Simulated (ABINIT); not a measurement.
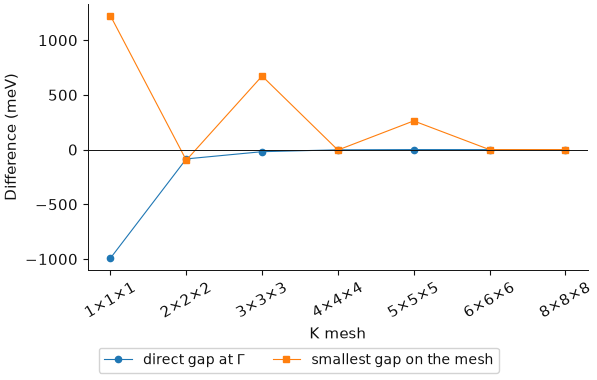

Gaps of BaO, space group P1, 2 atoms in the cell, atoms moved at random, drawn with an rms of 0.05 Å (a = 3.89 Å, b = 3.89 Å, c = 3.89 Å, α = 60.00°, β = 60.00°, γ = 60.00°) as the k mesh is raised, all else fixed. The plot shows differences from the last run, and for the smallest gap from the finest mesh that holds both band edges. Method: PBE, PseudoDojo NC SR PBE v0.5 standard, no spin polarisation, no spin-orbit coupling, 1143 eV cutoff, Fermi-Dirac smearing of 0.1 eV (ABINIT 10.8.3 (patched build)).

How well are these gaps converged with the k mesh?

The direct gap at Γ starts −992 meV from the last run and stays within 10 meV of it from 4×4×4 on. The smallest gap needs the band edges (X) on the mesh. The meshes that have them give 1.897 eV (2×2×2), 1.989 eV (4×4×4), 1.993 eV (6×6×6) and 1.993 eV (8×8×8), the last being the best value; the others give 3.216 eV (1×1×1), 2.666 eV (3×3×3) and 2.256 eV (5×5×5).

```csv
k mesh,direct gap at Γ (eV),smallest gap on the mesh (eV)
1×1×1,3.216,3.216
2×2×2,4.123,1.897
3×3×3,4.189,2.666
4×4×4,4.206,1.989
5×5×5,4.208,2.256
6×6×6,4.208,1.993
8×8×8,4.208,1.993
```

Spin-orbit coupling is left out, which matters for Ba. LDA, GGA and most meta-GGA functionals understate gaps.

Timing: 7 timed runs behind this (PBE single point; inputs of 2 atoms) took 3.6 s to 10 min of wall time each (median 84 s), on one thread of Arm Neoverse V1. Launch command: `abinit run.abi > log 2>&1`. The hosts were shared with other jobs, which can slow a run.
